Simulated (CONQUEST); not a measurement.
## Run report: TaRu, density-of-states run

TaRu (2 atoms in the cell), computed with Kohn-Sham DFT of a periodic cell, PBEsol, PseudoDojo NC PBEsol, no spin polarisation (CONQUEST 1.3).

The structure derives from an entry of the Crystallography Open Database. It belongs to a series of runs on one base structure; here: atoms moved at random by about 0.15 A.

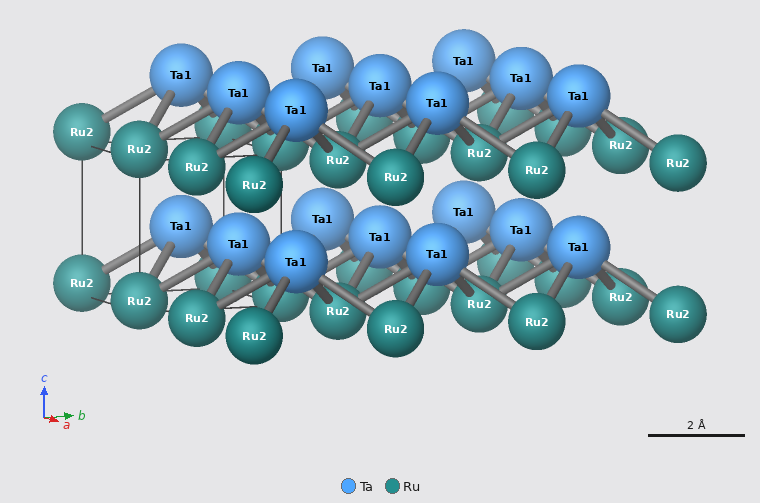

**Figure 1.** The input geometry (ball-and-stick view of the cell of the calculation, repeated 3 × 3 × 2, seen slightly off an axis; atoms are numbered from 1 in the order of the input). Near neighbours in the crystal (not all of them lie inside the picture): Ta has 4 Ru at 2.60 to 2.61 Å; Ru has 4 Ta at 2.60 to 2.61 Å.

## Input file
```
IO.Title TaRu
IO.Coordinates coords.dat
IO.FractionalAtomicCoords T
IO.Iprint 2
IO.Iprint_init 1
General.NumberOfSpecies 2
General.PseudopotentialType hamann
General.DistanceUnits A
AtomMove.TypeOfRun static
AtomMove.FullStress T
Grid.GridCutoff 80
DM.SolutionMethod diagon
Diag.MPMesh T
Diag.GammaCentred T
Diag.MPMeshX 7
Diag.MPMeshY 7
Diag.MPMeshZ 7
Diag.kT 0.00099223
minE.SCTolerance 1e-6
SC.MaxIters 100
IO.AtomChargeOutput T
IO.writeDOS T
IO.write_proj_DOS T
%block ChemicalSpeciesLabel
1 180.950 Ta
2 101.070 Ru
%endblock
```

Launched with:
```bash
Conquest, then PostProcessCQ with the Process lines added to Conquest_input
```

## Log
```
Simulation cell dimensions:     3.1870 A  x     3.1870 A  x     3.1870 A

      Atomic coordinates (A )
         Atom         X         Y         Z  Species
            1    2.9274    3.0269    2.9242        1
            2    5.9517    0.0097    0.4651        2

         Monkhorst-Pack mesh:   7 x   7 x   7 gamma-centred
        This calculation includes non-local pseudopotentials,
         with a maximum core radius of      7.92748506

    Job title: TaRu
    Job to be run: static calculation

    Ground state search:
      Support functions represented with PAO basis
      1:1 PAO to SF mapping
      Non-spin-polarised electrons
      Solving for the K matrix using diagonalisation
      Using Fermi-Dirac smearing

    Integration grid size:     32 x   32 x   32

    Integration grid spacing:  0.100 A  x 0.100 A  x 0.100 A

    Number of species:  2
    --------------------------------------------------------
    |   #  mass (au)  Charge (e)  SF Rad (A )  NSF  Label  |
    --------------------------------------------------------
    |   1    180.950      13.000        4.183   10  Ta     |
    |   2    101.070      16.000        4.382   10  Ru     |
    --------------------------------------------------------
          SCF tolerance:                 0.00000100
          SCF iterations:               100

    LibXC version:  6. 2. 2
    Using the GGA functional Perdew, Burke & Ernzerhof SOL
    Using the GGA functional Perdew, Burke & Ernzerhof SOL

           radial cut-off to be used is taken to be max PAO cut-off radius for this species:    7.699912

           greatest ang. mom. for making density from PAOs:  2

           radial cut-off to be used is taken to be max PAO cut-off radius for this species:    7.927485

           greatest ang. mom. for making density from PAOs:  2
    Minimum blocs/proc is      512. Maximum blocs/proc is      512
    set_atom_dens: In set_atomic_density, electrons :      29.000000000000
 matrix_size & matrix_size_padH =           20          20

    Screened ion int: energy:    -124.375553648234 Ha

    new_SC_potl: Starting.  Tolerance:  0.10000E-05

    PulayMixSC: Starting Pulay mixing, A_up =  0.500 A_dn =  0.500
    PulayMixSC: Spin non-polarised calculation.
          Harris-Foulkes Energy            :      -166.017522768355349 Ha
          GroundState Energy (E-(1/2)TS)   :      -166.017624750521293 Ha
          Free Energy (E-TS)               :      -166.017726732687237 Ha
          DFT Total Energy                 :      -165.997557871770994 Ha
          Total number of electrons        :        28.999999999999986
    PulayMixSC: Pulay iteration     1 residual:              0.24788E-02
          Harris-Foulkes Energy            :      -166.033073930664671 Ha
          GroundState Energy (E-(1/2)TS)   :      -166.033224183979797 Ha
          Free Energy (E-TS)               :      -166.033374437294896 Ha
          DFT Total Energy                 :      -165.900242435545465 Ha
          Total number of electrons        :        29.000012135664548
    PulayMixSC: Pulay iteration     2 residual:              0.41903E-02
          Harris-Foulkes Energy            :      -166.015372128066474 Ha
          GroundState Energy (E-(1/2)TS)   :      -166.015470585187217 Ha
          Free Energy (E-TS)               :      -166.015569042307959 Ha
          DFT Total Energy                 :      -166.005957314830709 Ha
          Total number of electrons        :        29.000013906225334
    PulayMixSC: Pulay iteration     3 residual:              0.13918E-02
          Harris-Foulkes Energy            :      -166.014095163313982 Ha
          GroundState Energy (E-(1/2)TS)   :      -166.014170599957538 Ha
          Free Energy (E-TS)               :      -166.014246036601065 Ha
          DFT Total Energy                 :      -166.014073068461443 Ha
          Total number of electrons        :        29.000022793957566
    PulayMixSC: Pulay iteration     4 residual:              0.10435E-03
          Harris-Foulkes Energy            :      -166.014088248145413 Ha
          GroundState Energy (E-(1/2)TS)   :      -166.014164097649285 Ha
          Free Energy (E-TS)               :      -166.014239947153158 Ha
          DFT Total Energy                 :      -166.014081300716811 Ha
          Total number of electrons        :        29.000023451231264
    PulayMixSC: Pulay iteration     5 residual:              0.66032E-04
          Harris-Foulkes Energy            :      -166.014082401268126 Ha
          GroundState Energy (E-(1/2)TS)   :      -166.014159315880789 Ha
          Free Energy (E-TS)               :      -166.014236230493452 Ha
          DFT Total Energy                 :      -166.014082379207167 Ha
          Total number of electrons        :        29.000023866376349
    PulayMixSC: Pulay iteration     6 residual:              0.57793E-05
          Harris-Foulkes Energy            :      -166.014082320555758 Ha
          GroundState Energy (E-(1/2)TS)   :      -166.014159198129846 Ha
          Free Energy (E-TS)               :      -166.014236075703906 Ha
          DFT Total Energy                 :      -166.014082293708896 Ha
          Total number of electrons        :        29.000023998785064
    PulayMixSC: Pulay iteration     7 residual:              0.28966E-05
          Harris-Foulkes Energy            :      -166.014082289456184 Ha
          GroundState Energy (E-(1/2)TS)   :      -166.014159122122891 Ha
          Free Energy (E-TS)               :      -166.014235954789598 Ha
          DFT Total Energy                 :      -166.014082289434299 Ha
          Total number of electrons        :        29.000023609218790
    PulayMixSC: Pulay iteration     8 residual:              0.88267E-07
    PulayMixSC: Reached SCF tolerance of  0.88267E-07 after      8 iterations
      | Number of electrons      =        29.000024
      |* band energy as 2Tr[K.H] =       -34.498481232552763 Ha
      |  screened ion-ion energy =      -124.375553648234188 Ha
      |  Ha correction           =         0.292875825623235 Ha
      |  XC correction           =        -7.432923173615168 Ha
      | GS Energy as E-(1/2)TS   =      -166.014159122122891 Ha
      | Free Energy as E-TS      =      -166.014235954789598 Ha
      |* Harris-Foulkes energy   =      -166.014082289456184 Ha
      |* DFT total energy        =      -166.014082289434299 Ha
      |  estimated accuracy      =        -0.000000000021885 Ha
    get_E_and_F: Change in energy during last step of electronic optimisation:  0.31100E-07

    BIBLIOGRAPHY: Please consider citing the following references in the conquest.bib file

    CONQUEST:         Bowler2002pt, Miyazaki2004, Nakata2020
    Basis:            Bowler2019
    DM:               Bowler:2006xr
    Pseudopotentials: Hamann2013, Bowler2019
    XC references from LibXC:
```

## File coords.dat
```
    3.1870000000     0.0000000000     0.0000000000
    0.0000000000     3.1870000000     0.0000000000
    0.0000000000     0.0000000000     3.1870000000
2
  0.4860720000   0.5025880000   0.4855480000 1 T T T
  0.9882360000   0.0016150000   0.0772300000 2 T T T
```

## File PostProcessCQ.log
```
CONQUEST charge density conversion and STM image simulation

D. R. Bowler (UCL) and A. Nakata (NIMS)

  Creating projected density of states (pDOS); also generating DOS

  Calculating density of states (DOS)
    Reading k-points from eigenvalues file, not setting from input file
    Fermi level:     -0.18445 Ha   (=    -5.019 eV)
  Reading bands between   -0.100E+13Ha and    0.100E+13Ha
  Bands     1 to    20 were written out by CONQUEST
  DOS lower limit set by user:     -0.78450 Ha
  DOS upper limit set by user:      0.21550 Ha
  Sigma set by user:     0.005000 Ha
  Dividing DOS into   401 bins of width     0.002600 Ha
 iDOS_low is    8.0000000135998643
  DOS between      -0.804 Ha and Ef integrates to       13.000 electrons
  DOS between      -0.804 Ha and       0.235 Ha integrates to       23.843 electrons

  Calculating projected density of states (DOS)
    Resolving in l
    Producing pDOS for all atoms in cell
  Opening block file: hilbert_make_blk.dat
  Original run on        1 processors
  Results of integrating pDOS between      -0.804 and       0.235 Ha (electrons per atom).
       Atom       Total        l=0        l=1        l=2
          1       4.828      0.929      0.043      3.856
          2       8.172      0.895      0.019      7.258
  Integrated pDOS:      13.000 electrons
```

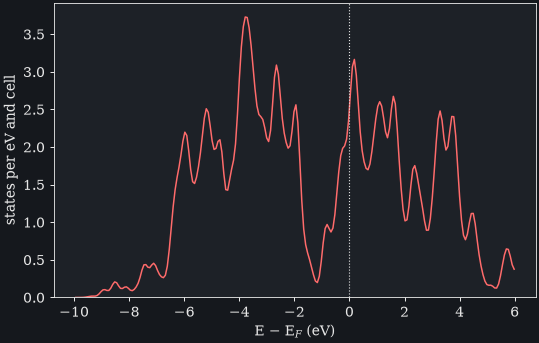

**Figure 2.** Density of states from the levels on the mesh of the run, whose fine structure reflects that mesh, with energies from the Fermi level of the run. At the top of the window the curve may fall because the computed bands end.

## Key numbers

| quantity | value |
| --- | --- |
| outcome | converged |
| space group (tolerance 0.01 Å) | Cm (8) |
| electrons treated | 29 |
| free energy | −4517.4775 eV |
| Fermi energy of the self-consistent step | −5.019 eV |
| gap on the k-point mesh | none (metallic) |
| hardware | 1 thread of AMD EPYC (Zen 5), 16 GiB of memory available, shared host |
| wall time | 18 s |
| peak memory | 0.24 GiB |

## Remarks

Points of doubt noted for this run: output prints bohr positions as angstrom; small atomic basis. Spin–orbit coupling is left out, which matters for Ta.
